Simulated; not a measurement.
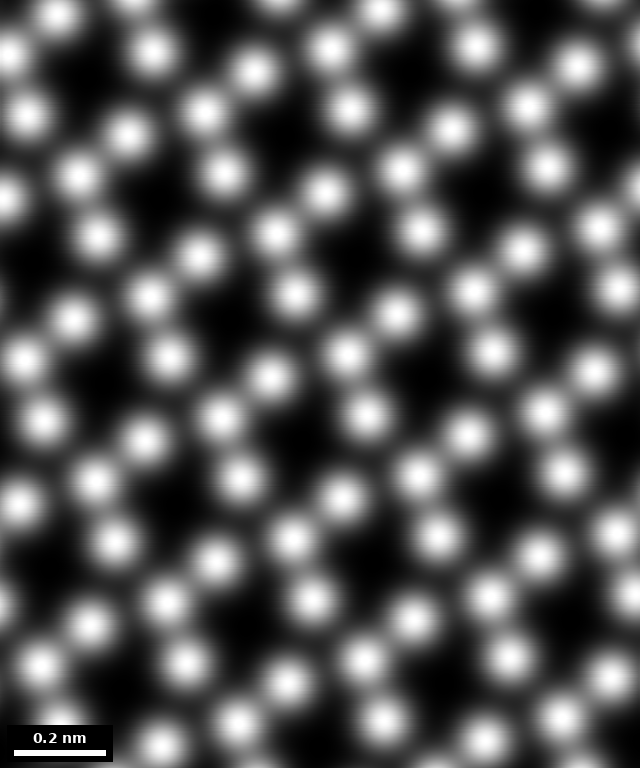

Z-contrast image of Se. Simulation: incoherent imaging, intensity Z^1.6 per atom, probe width 0.98 Å, thin sample. The probe carries 25 % of its weight in a tail 2.5 times as wide. A slight drift was added.

Q: Measure the repeat of the pattern.

A: The pattern repeats on a centred rectangular net of 4.2 × 4.5 Å.

Q: What is the plane group of the image?

A: cm: mirror lines alternating with glide lines on a centred net, no rotation.

Q: How many columns does the smallest repeating cell hold, and how many levels of brightness?

A: 3 columns in the primitive cell of 9.5 Å², all of one brightness.

The crystal is Se (P3_121, No. 152) seen along [121]. Structure: the geometry relaxed with DFT r2SCAN, scalar-relativistic, plane waves, PAW.

Time and hardware: the r2SCAN cell relaxation behind this (3 atoms in its input) took 4.2 min (wall time) on one thread (processor not recorded). The program was a development build.
